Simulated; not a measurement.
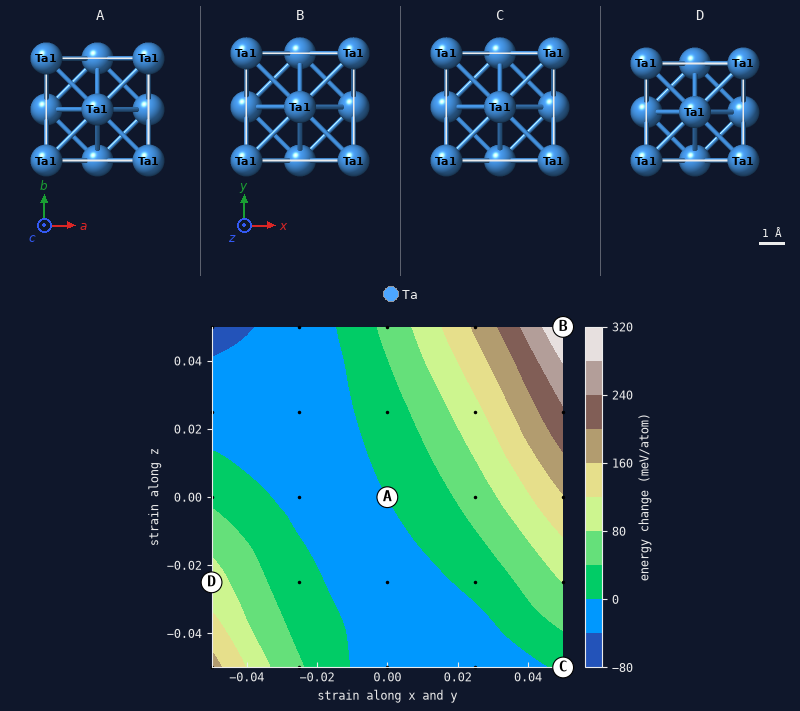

Crystalline Ta (Fm-3m): the cell is strained equally along x and y and separately along z, with the atoms kept at their fractional coordinates. x, y and z are the Cartesian axes of the input. The map is interpolated between the computed points (dots). The lettered frames are marked on it. Style: ball-and-stick. Shown: the conventional cell (4 times the calculation's cell), along the c axis. Lengths and directions refer to the drawn axes.

These are results of DFT PBEsol, scalar-relativistic, plane waves, PAW, not measurements. Settings: plane-wave cutoff 420 eV; k-point mesh 20 × 20 × 20; occupations gaussian; smearing width 0.15 eV; no spin polarisation. Energies (free energies at the smearing named) are counted from the cell as listed in its source, which wasn't relaxed.

What does the map show?

In pairs of (strain along x and y; strain along z): the lowest computed point lies at (−0.050, 0.050) (−53 meV/atom), the highest at (0.050, 0.050) (316 meV/atom). It lies on the edge of the grid, so the true minimum may be outside the range scanned. The pressure runs from −25.7 GPa at (0.050, 0.050) to 31.2 GPa at (−0.050, −0.050). The frames lie at A (0.000, 0.000): 0 meV/atom, B (0.050, 0.050): 316 meV/atom, C (0.050, −0.050): 6 meV/atom, D (−0.050, −0.025): 98 meV/atom.

Time and hardware: 25 of the runs behind this (PBEsol single point) needed 1.6 to 7 s of wall time each (median 4.6 s), on one thread of Arm Neoverse V1 or Intel Xeon Platinum 8488C (Sapphire Rapids). Launch command: `dft run input.yaml --threads 1 --pin off --max-ram 2560MiB --backend cpu --events-out ev --progress --plain --runs-dir out`. The hosts were shared, so the times are rough. The program was a development build.
